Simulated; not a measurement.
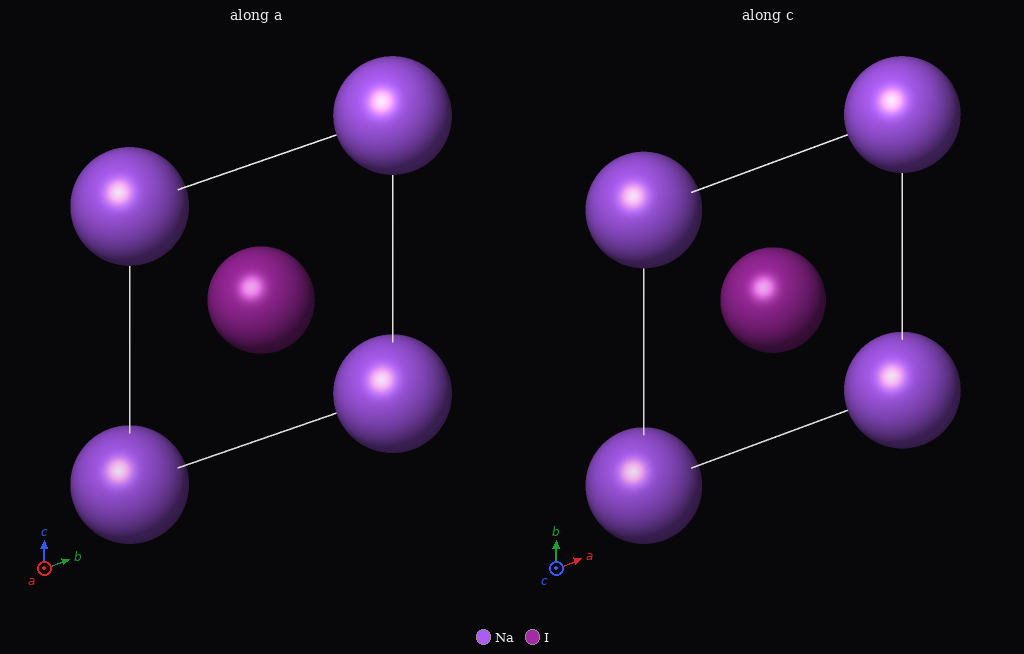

We look at a spheres-only model of the crystal along the a axis and along the c axis. The edges of the simulation cell are marked.

The calculation's input:
```yaml
crystal:
  lattice:
    - [0.0, 3.2364, 3.284946]
    - [3.2364, 0.0, 3.284946]
    - [3.2364, 3.2364, 0.0]
  atoms:
    - { symbol: Na, position: [0.0, 0.0, 0.0] }
    - { symbol: I, position: [0.5, 0.5, 0.5] }
basis:
  ecutwfc: 420
kpoints:
  mp_grid: { grid: [6, 6, 6] }
hamiltonian:
  xc: pbe
scf:
  occupations: { method: gaussian, width: 0.05 }
output:
  forces: true
  stress: true
  eigenvalues: true
  write_density: true
  write_potential: true
  elf: true
  volumetric_format: npy
```
Run as:
```sh
dft run input.yaml --threads 1 --pin off --max-ram 1228MiB --backend cpu --events-out ev --progress --plain --runs-dir out
```

Level of theory and settings: DFT PBE, scalar-relativistic, plane waves, PAW, cutoff 420 eV, a 6×6×6 mesh of k-points, Gaussian smearing of 0.05 eV, no spin polarisation.

Classify it as metallic or gapped, with the value.

Answer. An insulator at this level, with a gap of 3.59 eV on the k-mesh (the true edges may lie between mesh points, so the gap can be somewhat smaller).

How far is the cell from zero pressure?

Answer. The computed pressure is 0.2 GPa (compressed: it would expand).

Starting structure: a structure as deposited in the Crystallography Open Database. The cell was then strained or its atoms displaced on purpose. It was run through an electronic-structure code as a DFT input.

The PBE single point behind this (2 atoms in its input) needed 5.1 s of wall time on one thread of Arm Neoverse N1. The host was shared, and the program was a development build.
